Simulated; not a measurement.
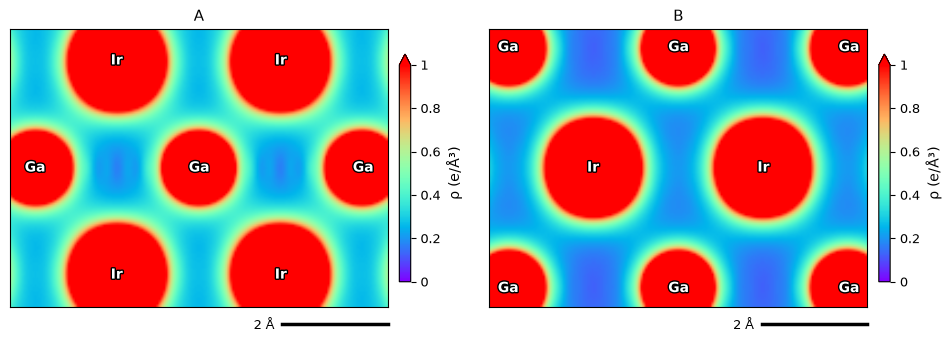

GaIr. The valence charge density (pseudo) of two cells that differ in size and shape, on the (110) plane of each (indices in the axes of the calculation cell), at one length scale and on one colour scale: B has 17.1 Å³ an atom and A 13.0.

Computed without spin polarisation.

Level of theory: DFT r2SCAN, scalar-relativistic, plane waves, PAW.

Core electrons are frozen (PAW), and the valence fields are smoothed inside the atomic spheres.

Question: What does the compression do to the bonding and the properties?

Answer: From the larger cell to the smaller, Ga–Ir goes from 2.81 to 2.57 Å, and the density at its midpoint from 0.29 to 0.44 e/Å³; the pressure goes from −30 to 19 GPa.

Of two timed runs behind this (r2SCAN single point; inputs of 2 atoms), the shorter took 12 s of wall time and the longer 26 s, on one thread of Arm Neoverse V2. The hosts were shared, so the times are rough. The program was a development build.
